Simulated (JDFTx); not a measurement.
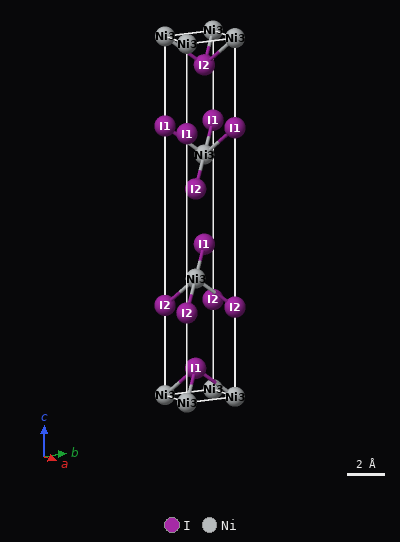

The structure as given in the input (ball-and-stick view of the cell 3 times as large as that of the calculation, set on its symmetry axes, seen slightly off an axis; atoms are numbered from 1 in the order of the input). An atom can appear more than once, as a periodic image. Near neighbours in the periodic cell (some may lie outside the picture): I has 3 Ni at 2.78 Å; Ni has 6 I at 2.78 Å.

## Geometry relaxation, with input and output: NiI₂ (part 1 of 4)

The run: geometry relaxation of NiI₂ (3 atoms in the cell). Method and program: Kohn-Sham DFT of a periodic cell, LDA, PseudoDojo-SR-LDA-0.4.1-standard, spin-polarised (JDFTx 1.7.0 (patched build)).

The structure derives from an entry of the Crystallography Open Database.

## The input
```
lattice \
    3.6774070385    -3.6774070385     0.0000000000 \
    2.1231519435     2.1231519435    -4.2463038872 \
   12.3676275770    12.3676275770    12.3676275770
coords-type Lattice
ion I      0.7500000000     0.7500000000     0.7500000000 1
ion I      0.2500000000     0.2500000000     0.2500000000 1
ion Ni     0.0000000000     0.0000000000     0.0000000000 1

ion-species pseudo/I.upf
ion-species pseudo/Ni.upf
elec-cutoff 49 392
elec-ex-corr lda-PW
kpoint-folding 3 3 3
elec-smearing Fermi 0.0018374661
elec-n-bands 23
spintype z-spin
initial-magnetic-moments Ni 1
elec-initial-magnetization 1 no
electronic-SCF nIterations 100 energyDiffThreshold 1e-09
electronic-minimize nIterations 30 energyDiffThreshold 1e-7
forces-output-coords Cartesian
lattice-minimize nIterations 40 energyDiffThreshold 1e-6

dump-name run.$VAR
dump End Ecomponents EigStats BandEigs Kpoints Forces Stress ElecDensity Dtot
```

Command:
```bash
jdftx -c 2 -i NiI2.in -o NiI2.out
```

## Log
```
*************** JDFTx 1.7.0 (patched build) ***************

Input parsed successfully to the following command list (including defaults):
[... the input with its defaults ...]

---------- Setting up symmetries ----------

Non-trivial transmission matrix:
[   1   0   0  ]
[  -1   1   0  ]
[   0  -1   1  ]
with reduced lattice vectors:
[      7.354814     -3.677407      0.000000  ]
[      0.000000      6.369456     -4.246304  ]
[      0.000000      0.000000     12.367628  ]

Found 12 point-group symmetries of the bravais lattice
Found 12 space-group symmetries with basis
Applied RMS atom displacement 0 bohrs to make symmetries exact.

---------- Initializing the Grid ----------
R =
[      3.67741     -3.67741            0  ]
[      2.12315      2.12315      -4.2463  ]
[      12.3676      12.3676      12.3676  ]
unit cell volume = 579.376
G =
[   0.854296   0.493228   0.169345  ]
[  -0.854296   0.493228   0.169345  ]
[ -9.91015e-18  -0.986456   0.169345  ]
Minimum fftbox size, Smin = [  120  120  120  ]
Chosen fftbox size, S = [  120  120  120  ]

---------- Initializing tighter grid for wavefunction operations ----------
R =
[      3.67741     -3.67741            0  ]
[      2.12315      2.12315      -4.2463  ]
[      12.3676      12.3676      12.3676  ]
unit cell volume = 579.376
G =
[   0.854296   0.493228   0.169345  ]
[  -0.854296   0.493228   0.169345  ]
[ -9.91015e-18  -0.986456   0.169345  ]
Minimum fftbox size, Smin = [  84  84  84  ]
Chosen fftbox size, S = [  84  84  84  ]

---------- Exchange Correlation functional ----------
Initalized Slater LDA exchange.
Initalized Perdew-Wang LDA correlation.

---------- Setting up pseudopotentials ----------
Width of ionic core gaussian charges (only for fluid interactions / plotting) set to 0

Reading pseudopotential file 'pseudo/I.upf':
  'I' pseudopotential, 'SLA  PW   NOGX NOGC' functional
  Generated using ONCVPSP code by D. R. Hamann
  7 valence electrons, 2 orbitals, 6 projectors, 1001 radial grid points, with lMax = 2
    5S    l: 0   occupation:  2.0   eigenvalue: -0.648701
    5P    l: 1   occupation:  5.0   eigenvalue: -0.266021
  Core radius for overlap checks: 2.24 bohrs.

Reading pseudopotential file 'pseudo/Ni.upf':
  'Ni' pseudopotential, 'SLA  PW   NOGX NOGC' functional
  Generated using ONCVPSP code by D. R. Hamann
  18 valence electrons, 4 orbitals, 6 projectors, 1001 radial grid points, with lMax = 2
    3S    l: 0   occupation:  2.0   eigenvalue: -4.060835
    3P    l: 1   occupation:  6.0   eigenvalue: -2.618750
    3D    l: 2   occupation:  8.0   eigenvalue: -0.335900
    4S    l: 0   occupation:  2.0   eigenvalue: -0.215335
  Core radius for overlap checks: 1.60 bohrs.

Initialized 2 species with 3 total atoms.

Folded 1 k-points by 3x3x3 to 27 k-points.

---------- Setting up k-points, bands, fillings ----------
Reduced to 6 k-points under symmetry.
Computing the number of bands and number of electrons
Calculating initial fillings.
nElectrons:  32.000000   nBands: 23   nStates: 12

----- Setting up reduced wavefunction bases (one per k-point) -----
average nbasis = 9487.444 , ideal nbasis = 9491.799

---------- Setting up ewald sum ----------
Optimum gaussian width for ewald sums = 3.009745 bohr.
Real space sum over 2197 unit cells with max indices [  6  6  6  ]
Reciprocal space sum over 4913 terms with max indices [  8  8  8  ]

---------- Allocating electronic variables ----------
Initializing wave functions:  linear combination of atomic orbitals
Note: number of bands (23) exceeds available atomic orbitals (18)
I pseudo-atom occupations:   s ( 2 )  p ( 5 )
Ni (M=1) pseudo-atom majority spin occupations:   s ( 1 0.5 )  p ( 3 )  d ( 5 )
Ni (M=1) pseudo-atom minority spin occupations:   s ( 1 0 )  p ( 3 )  d ( 4.5 )
	FillingsUpdate:  mu: +0.926501545  nElectrons: 32.000000  magneticMoment: [ Abs: 0.43708  Tot: -0.41077 ]
LCAOMinimize: Iter:   0  F: -182.3087988869250182  |grad|_K:  2.890e-02  alpha:  1.000e+00
	FillingsUpdate:  mu: +0.909865571  nElectrons: 32.000000  magneticMoment: [ Abs: 0.39318  Tot: -0.36430 ]
LCAOMinimize: Iter:   1  F: -182.8639688474742684  |grad|_K:  3.149e-02  alpha:  9.165e-02  linmin: -3.133e-02  cgtest:  8.053e-01
LCAOMinimize: 	Wrong curvature in test step, increasing alphaT to 2.749640e-01.
[... 46 lines of inner loops ...]
LCAOMinimize: Iter:  18  F: -187.5182537379009773  |grad|_K:  5.028e-06  alpha:  8.253e-01  linmin: -8.713e-03  cgtest:  3.144e-02
	FillingsUpdate:  mu: +0.263468698  nElectrons: 32.000000  magneticMoment: [ Abs: 1.95867  Tot: +1.95502 ]
LCAOMinimize: Iter:  19  F: -187.5182537516903380  |grad|_K:  1.439e-06  alpha:  1.683e-01  linmin: -3.980e-04  cgtest: -6.801e-02
LCAOMinimize: Converged (|Delta F|<1.000000e-06 for 2 iters).

--------- Lattice Minimization ---------

-------- Electronic minimization -----------
Will mix electronic density at each iteration.
	FillingsUpdate:  mu: +0.263468698  nElectrons: 32.000000  magneticMoment: [ Abs: 1.95867  Tot: +1.95502 ]
	FillingsUpdate:  mu: +0.259090153  nElectrons: 32.000000  magneticMoment: [ Abs: 1.95867  Tot: +1.95502 ]
SCF: Cycle:  0   F: -187.542743626178037   dF: -2.449e-02   |Residual|: 2.917e-01   |deigs|: 1.111e-01
	FillingsUpdate:  mu: +0.222063213  nElectrons: 32.000000  magneticMoment: [ Abs: 1.89990  Tot: +1.89660 ]
SCF: Cycle:  1   F: -187.400362917248856   dF: +1.424e-01   |Residual|: 4.018e-01   |deigs|: 5.285e-02
	FillingsUpdate:  mu: +0.236624499  nElectrons: 32.000000  magneticMoment: [ Abs: 1.73389  Tot: +1.73249 ]
SCF: Cycle:  2   F: -187.620281574897774   dF: -2.199e-01   |Residual|: 6.384e-02   |deigs|: 3.137e-02
	FillingsUpdate:  mu: +0.241611628  nElectrons: 32.000000  magneticMoment: [ Abs: 1.52374  Tot: +1.52276 ]
SCF: Cycle:  3   F: -187.628381535843289   dF: -8.100e-03   |Residual|: 1.095e-01   |deigs|: 6.728e-03
	FillingsUpdate:  mu: +0.237616879  nElectrons: 32.000000  magneticMoment: [ Abs: 1.54532  Tot: +1.52575 ]
SCF: Cycle:  4   F: -187.633731758374154   dF: -5.350e-03   |Residual|: 5.210e-02   |deigs|: 5.508e-03
	FillingsUpdate:  mu: +0.235556282  nElectrons: 32.000000  magneticMoment: [ Abs: 1.63422  Tot: +1.57308 ]
SCF: Cycle:  5   F: -187.635048160696414   dF: -1.316e-03   |Residual|: 1.132e-02   |deigs|: 3.059e-03
	FillingsUpdate:  mu: +0.235683483  nElectrons: 32.000000  magneticMoment: [ Abs: 1.66393  Tot: +1.61216 ]
SCF: Cycle:  6   F: -187.635087002940224   dF: -3.884e-05   |Residual|: 6.939e-03   |deigs|: 2.578e-04
	FillingsUpdate:  mu: +0.235695607  nElectrons: 32.000000  magneticMoment: [ Abs: 1.69527  Tot: +1.64629 ]
SCF: Cycle:  7   F: -187.635110640452581   dF: -2.364e-05   |Residual|: 2.521e-03   |deigs|: 2.384e-04
	FillingsUpdate:  mu: +0.235634692  nElectrons: 32.000000  magneticMoment: [ Abs: 1.69695  Tot: +1.65170 ]
SCF: Cycle:  8   F: -187.635116623220739   dF: -5.983e-06   |Residual|: 9.483e-04   |deigs|: 1.119e-04
	FillingsUpdate:  mu: +0.235681982  nElectrons: 32.000000  magneticMoment: [ Abs: 1.70004  Tot: +1.65633 ]
SCF: Cycle:  9   F: -187.635117821167768   dF: -1.198e-06   |Residual|: 5.811e-04   |deigs|: 4.393e-05
	FillingsUpdate:  mu: +0.235707294  nElectrons: 32.000000  magneticMoment: [ Abs: 1.70231  Tot: +1.65858 ]
SCF: Cycle: 10   F: -187.635118286685014   dF: -4.655e-07   |Residual|: 2.065e-04   |deigs|: 2.669e-05
	FillingsUpdate:  mu: +0.235718871  nElectrons: 32.000000  magneticMoment: [ Abs: 1.70302  Tot: +1.65962 ]
SCF: Cycle: 11   F: -187.635118456636661   dF: -1.700e-07   |Residual|: 1.387e-04   |deigs|: 1.253e-05
	FillingsUpdate:  mu: +0.235727811  nElectrons: 32.000000  magneticMoment: [ Abs: 1.70335  Tot: +1.65992 ]
SCF: Cycle: 12   F: -187.635118510485569   dF: -5.385e-08   |Residual|: 1.300e-04   |deigs|: 1.091e-05
	FillingsUpdate:  mu: +0.235740764  nElectrons: 32.000000  magneticMoment: [ Abs: 1.70406  Tot: +1.66054 ]
SCF: Cycle: 13   F: -187.635118520022559   dF: -9.537e-09   |Residual|: 1.339e-04   |deigs|: 2.471e-05
	FillingsUpdate:  mu: +0.235732521  nElectrons: 32.000000  magneticMoment: [ Abs: 1.70417  Tot: +1.66062 ]
SCF: Cycle: 14   F: -187.635118551485220   dF: -3.146e-08   |Residual|: 1.775e-05   |deigs|: 2.211e-05
	FillingsUpdate:  mu: +0.235732463  nElectrons: 32.000000  magneticMoment: [ Abs: 1.70416  Tot: +1.66063 ]
SCF: Cycle: 15   F: -187.635118553149113   dF: -1.664e-09   |Residual|: 1.548e-05   |deigs|: 5.138e-06
	FillingsUpdate:  mu: +0.235731825  nElectrons: 32.000000  magneticMoment: [ Abs: 1.70423  Tot: +1.66072 ]
SCF: Cycle: 16   F: -187.635118554193809   dF: -1.045e-09   |Residual|: 5.357e-06   |deigs|: 1.547e-05
	FillingsUpdate:  mu: +0.235731911  nElectrons: 32.000000  magneticMoment: [ Abs: 1.70427  Tot: +1.66077 ]
SCF: Cycle: 17   F: -187.635118554424679   dF: -2.309e-10   |Residual|: 3.202e-06   |deigs|: 7.064e-06
	FillingsUpdate:  mu: +0.235732047  nElectrons: 32.000000  magneticMoment: [ Abs: 1.70426  Tot: +1.66077 ]
SCF: Cycle: 18   F: -187.635118554549194   dF: -1.245e-10   |Residual|: 3.500e-06   |deigs|: 5.456e-06
SCF: Converged (|Delta E|<1.000000e-09 for 2 iters).

Setting wave functions to eigenvectors of Hamiltonian
# Lattice vectors:
R =
[      3.67741     -3.67741            0  ]
[      2.12315      2.12315      -4.2463  ]
[      12.3676      12.3676      12.3676  ]
unit cell volume = 579.376

# Strain tensor in Cartesian coordinates:
[            0            0            0  ]
[            0            0            0  ]
[            0            0            0  ]

# Stress tensor in Cartesian coordinates [Eh/a0^3]:
[  0.000132946            0            0  ]
[            0  0.000132946            0  ]
[            0            0  0.000243592  ]

# Ionic positions in lattice coordinates:
ion I   0.750000000000000   0.750000000000000   0.750000000000000 1
ion I   0.250000000000000   0.250000000000000   0.250000000000000 1
ion Ni   0.000000000000000   0.000000000000000   0.000000000000000 1

# Forces in Cartesian coordinates:
force I   0.000000000000000   0.000000000000004  -0.023021069943791 1
force I  -0.000000000000004   0.000000000000002   0.023021069943790 1
force Ni  -0.000000000000000  -0.000000000000000   0.000000000000000 1

# Energy components:
   Eewald =      -82.4900330936366828
       EH =       93.0552926206953686
     Eloc =     -237.6640484035274312
      Enl =      -22.9918886202744126
      Exc =      -29.0826302118246147
 Exc_core =        6.0534915737171353
       KE =       85.4856079302054326
-------------------------------------
     Etot =     -187.6342082046452333
       TS =        0.0009103499039675
-------------------------------------
        F =     -187.6351185545491944

LatticeMinimize: Iter:   0  F: -187.635118554549194  |grad|_K:  3.895e-02

#--- Lowdin population analysis ---
# oxidation-state I -0.175 -0.175
# magnetic-moments I +0.322 +0.322
# oxidation-state Ni +0.576
# magnetic-moments Ni +1.028

-------- Electronic minimization -----------
Will mix electronic density at each iteration.
	FillingsUpdate:  mu: +0.235732047  nElectrons: 32.000000  magneticMoment: [ Abs: 1.69703  Tot: +1.65373 ]
	FillingsUpdate:  mu: +0.230289791  nElectrons: 32.000000  magneticMoment: [ Abs: 1.70433  Tot: +1.66077 ]
SCF: Cycle:  0   F: -187.604884838067363   dF: +2.848e-02   |Residual|: 1.275e-01   |deigs|: 2.927e-04
	FillingsUpdate:  mu: +0.252783495  nElectrons: 32.000000  magneticMoment: [ Abs: 1.52512  Tot: +1.52498 ]
SCF: Cycle:  1   F: -187.597652805686806   dF: +7.232e-03   |Residual|: 2.288e-01   |deigs|: 2.766e-02
	FillingsUpdate:  mu: +0.237819936  nElectrons: 32.000000  magneticMoment: [ Abs: 1.56748  Tot: +1.55988 ]
SCF: Cycle:  2   F: -187.635063819567534   dF: -3.741e-02   |Residual|: 2.682e-02   |deigs|: 1.770e-02
	FillingsUpdate:  mu: +0.237584139  nElectrons: 32.000000  magneticMoment: [ Abs: 1.61155  Tot: +1.56160 ]
SCF: Cycle:  3   F: -187.636476599053708   dF: -1.413e-03   |Residual|: 1.332e-02   |deigs|: 1.166e-03
	FillingsUpdate:  mu: +0.238957720  nElectrons: 32.000000  magneticMoment: [ Abs: 1.63209  Tot: +1.58065 ]
SCF: Cycle:  4   F: -187.636300749318252   dF: +1.758e-04   |Residual|: 2.114e-02   |deigs|: 1.334e-03
	FillingsUpdate:  mu: +0.238492833  nElectrons: 32.000000  magneticMoment: [ Abs: 1.68229  Tot: +1.62077 ]
SCF: Cycle:  5   F: -187.636535486261778   dF: -2.347e-04   |Residual|: 6.019e-03   |deigs|: 9.747e-04
	FillingsUpdate:  mu: +0.238009550  nElectrons: 32.000000  magneticMoment: [ Abs: 1.67927  Tot: +1.62553 ]
SCF: Cycle:  6   F: -187.636580588966495   dF: -4.510e-05   |Residual|: 1.985e-03   |deigs|: 5.420e-04
	FillingsUpdate:  mu: +0.238189457  nElectrons: 32.000000  magneticMoment: [ Abs: 1.67920  Tot: +1.63416 ]
SCF: Cycle:  7   F: -187.636588175987725   dF: -7.587e-06   |Residual|: 7.021e-04   |deigs|: 2.104e-04
	FillingsUpdate:  mu: +0.238266968  nElectrons: 32.000000  magneticMoment: [ Abs: 1.68230  Tot: +1.63849 ]
SCF: Cycle:  8   F: -187.636588879453740   dF: -7.035e-07   |Residual|: 4.853e-04   |deigs|: 7.298e-05
	FillingsUpdate:  mu: +0.238269904  nElectrons: 32.000000  magneticMoment: [ Abs: 1.68370  Tot: +1.64015 ]
SCF: Cycle:  9   F: -187.636589252046377   dF: -3.726e-07   |Residual|: 1.689e-04   |deigs|: 1.534e-05
	FillingsUpdate:  mu: +0.238265798  nElectrons: 32.000000  magneticMoment: [ Abs: 1.68400  Tot: +1.64062 ]
SCF: Cycle: 10   F: -187.636589402599014   dF: -1.506e-07   |Residual|: 7.247e-05   |deigs|: 8.168e-06
	FillingsUpdate:  mu: +0.238270324  nElectrons: 32.000000  magneticMoment: [ Abs: 1.68428  Tot: +1.64089 ]
SCF: Cycle: 11   F: -187.636589497535482   dF: -9.494e-08   |Residual|: 5.684e-05   |deigs|: 4.281e-06
	FillingsUpdate:  mu: +0.238273068  nElectrons: 32.000000  magneticMoment: [ Abs: 1.68438  Tot: +1.64100 ]
SCF: Cycle: 12   F: -187.636589530914620   dF: -3.338e-08   |Residual|: 6.490e-05   |deigs|: 2.574e-06
	FillingsUpdate:  mu: +0.238274138  nElectrons: 32.000000  magneticMoment: [ Abs: 1.68446  Tot: +1.64106 ]
SCF: Cycle: 13   F: -187.636589547492008   dF: -1.658e-08   |Residual|: 7.007e-05   |deigs|: 1.405e-06
	FillingsUpdate:  mu: +0.238262978  nElectrons: 32.000000  magneticMoment: [ Abs: 1.68393  Tot: +1.64064 ]
SCF: Cycle: 14   F: -187.636589507651081   dF: +3.984e-08   |Residual|: 2.219e-04   |deigs|: 1.065e-05
	FillingsUpdate:  mu: +0.238276224  nElectrons: 32.000000  magneticMoment: [ Abs: 1.68483  Tot: +1.64139 ]
SCF: Cycle: 15   F: -187.636589556749158   dF: -4.910e-08   |Residual|: 3.690e-05   |deigs|: 1.244e-05
	FillingsUpdate:  mu: +0.238279898  nElectrons: 32.000000  magneticMoment: [ Abs: 1.68507  Tot: +1.64162 ]
SCF: Cycle: 16   F: -187.636589558948145   dF: -2.199e-09   |Residual|: 2.669e-05   |deigs|: 3.642e-06
	FillingsUpdate:  mu: +0.238277869  nElectrons: 32.000000  magneticMoment: [ Abs: 1.68491  Tot: +1.64149 ]
SCF: Cycle: 17   F: -187.636589560165675   dF: -1.218e-09   |Residual|: 7.395e-06   |deigs|: 1.964e-06
	FillingsUpdate:  mu: +0.238277828  nElectrons: 32.000000  magneticMoment: [ Abs: 1.68492  Tot: +1.64151 ]
SCF: Cycle: 18   F: -187.636589560483316   dF: -3.176e-10   |Residual|: 8.777e-06   |deigs|: 3.971e-07
	FillingsUpdate:  mu: +0.238278014  nElectrons: 32.000000  magneticMoment: [ Abs: 1.68496  Tot: +1.64154 ]
SCF: Cycle: 19   F: -187.636589560624060   dF: -1.407e-10   |Residual|: 3.799e-06   |deigs|: 8.635e-07
SCF: Converged (|Delta E|<1.000000e-09 for 2 iters).

Setting wave functions to eigenvectors of Hamiltonian
LatticeMinimize: 	Wolfe criterion not satisfied: alpha: 1  (E-E0)/|gdotd0|: -0.969506  gdotd/gdotd0: 0.939526 (taking cubic step)
```

The LDA cell relaxation behind this (3 atoms in its input) needed 43 min on 2 threads of Arm Neoverse V1. The host was shared with other jobs, which can slow a run.
